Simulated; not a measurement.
Consider YSb.

```cif
data_structure
_symmetry_space_group_name_H-M 'P 1'
_symmetry_Int_Tables_number 1
_cell_length_a 5.7898
_cell_length_b 5.7898
_cell_length_c 5.7898
_cell_angle_alpha 90.000
_cell_angle_beta 90.000
_cell_angle_gamma 90.000
_cell_volume 194.09
loop_
_atom_site_label
_atom_site_type_symbol
_atom_site_fract_x
_atom_site_fract_y
_atom_site_fract_z
_atom_site_occupancy
Y1 Y 0.50000 0.00000 0.00000 1
Y2 Y 0.00000 0.50000 0.00000 1
Y3 Y 0.00000 0.00000 0.50000 1
Y4 Y 0.50000 0.50000 0.50000 1
Sb1 Sb 0.00000 0.00000 0.00000 1
Sb2 Sb 0.50000 0.50000 0.00000 1
Sb3 Sb 0.50000 0.00000 0.50000 1
Sb4 Sb 0.00000 0.50000 0.50000 1
```

Space group Fm-3m; computed pressure about 15 GPa in this cell.

All numbers below come from DFT PBEsol, scalar-relativistic, plane waves, PAW.

What will maps of the valence pseudo-density and electron localisation function show?

Y–Sb (2.89 Å): ρ is about 0.29 e/Å³ halfway; the ELF peaks at about 0.55 in the valence shell of Sb, 1.3 Å from its nucleus, and is about 0.40 at the midpoint.

Does the calculation give a band gap?

It has no gap at the Fermi level at this level of theory.

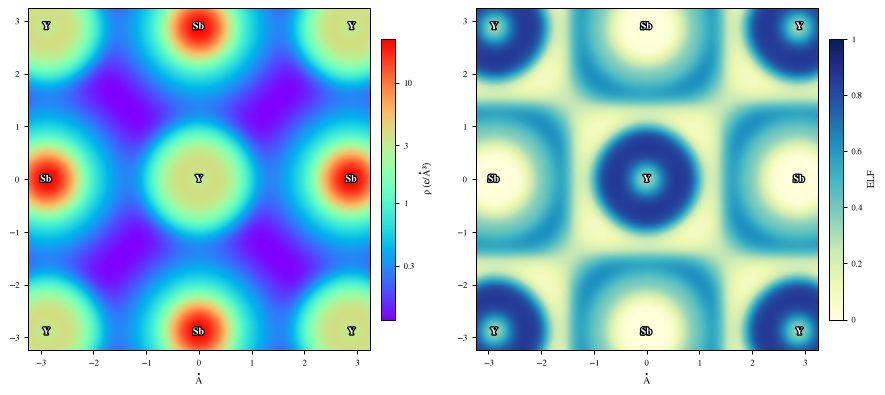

Computed valence pseudo-density and electron localisation function on the (010) plane of the conventional cell, in this order. 

Timing: the run behind this (2 atoms in its input) took 12 s on one thread of Arm Neoverse V2, with a peak memory of 0.37 GiB. The command was `dft run input.yaml --threads 1 --pin off --max-ram 2560MiB --backend cpu --events-out ev --progress --plain --runs-dir out`. The host was shared with other jobs. The program was a development build.
